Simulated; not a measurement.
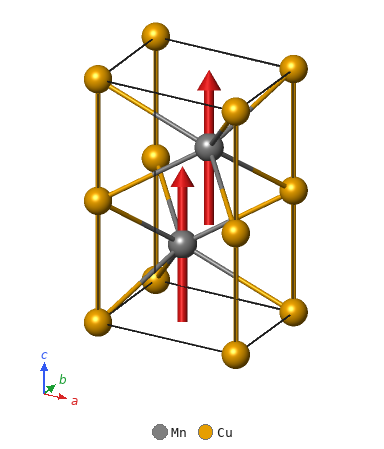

Drawn in the ball-and-stick manner and seen slightly off an axis. The wireframe shows the simulation cell. Arrows are the site magnetic moments above 0.25 μB; longer means larger, and red and blue are up and down (without spin-orbit coupling the axis itself is arbitrary).

This is the state reached for MnCu. Results below were computed with DFT PBEsol, scalar-relativistic, plane waves, PAW; the settings were a basis cut at 420 eV, k-grid 12×12×10, Gaussian smearing of 0.1 eV, collinear spins.

### How are the moments ordered?

Ferromagnetic (within this cell). Site moments: 2 Mn +3.5 μB. The net spin moment of the whole cell is 7.9 μB, including what lies between the atoms and on sites without an arrow.

Provenance: a structure as deposited in the Crystallography Open Database, with elements exchanged, so it need not be a known form of the compound. Cell shown after relaxation with the program, DFT PBEsol, scalar-relativistic, plane waves, PAW.

Cost: the PBEsol cell relaxation behind this (4 atoms in its input) took 2.4 min of wall time on one thread of Arm Neoverse V2, with a peak memory of 0.7 GiB. The host was shared with other jobs. The program was a development build.
